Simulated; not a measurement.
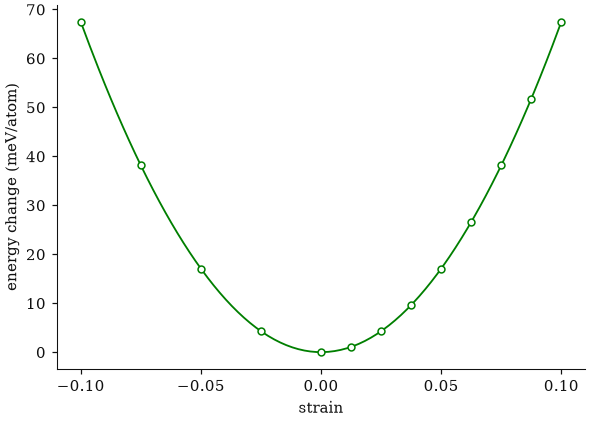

The picture above shows the energy change against strain.

Calculation: homogeneous strain of a crystal along one Voigt pattern with engineering shear, fractional coordinates fixed, by plane-wave density functional theory with PAW datasets, free energies less that of the undisturbed cell, pressure positive in compression; scalar-relativistic. Level: r2SCAN, no spin polarisation.

### For which of these solids was it computed?
A. Si, P6_3/mmc (No. 194), 20.1 Å³/atom, strain pattern [0, 1, 0, 0, 0, 0]
B. Pt, Im-3m (No. 229), 15.9 Å³/atom, strain pattern [0, 0, 0, 1, 0, 0]
C. Sn, I4/mmm (No. 139), 29.5 Å³/atom, strain pattern [1, -1, 0, 0, 0, 0]

B, Pt: energy change from 0.00 meV/atom to 67.50 meV/atom. The others give: Si, energy change from 0 meV/atom to 463 meV/atom; Sn, energy change from 0.00 meV/atom to 44.74 meV/atom.

For Pt, limits of the calculation: reference crystal is not relaxed.

For Si, limits of the calculation: gap closes along the scan on a mesh chosen for the insulator; reference crystal is not relaxed.

For Sn, limits of the calculation: reference crystal is not relaxed.

Timing: 28 of the runs behind this (r2SCAN single point) needed 15 to 94 s of wall time each (median 42 s), on one thread of various AMD EPYC, Arm Neoverse and Intel Xeon processors. Launch command: `dft run input.yaml --threads 1 --pin off --max-ram 2560MiB --backend cpu --events-out ev --progress --plain --runs-dir out`. The hosts were shared with other jobs. The program was a development build.
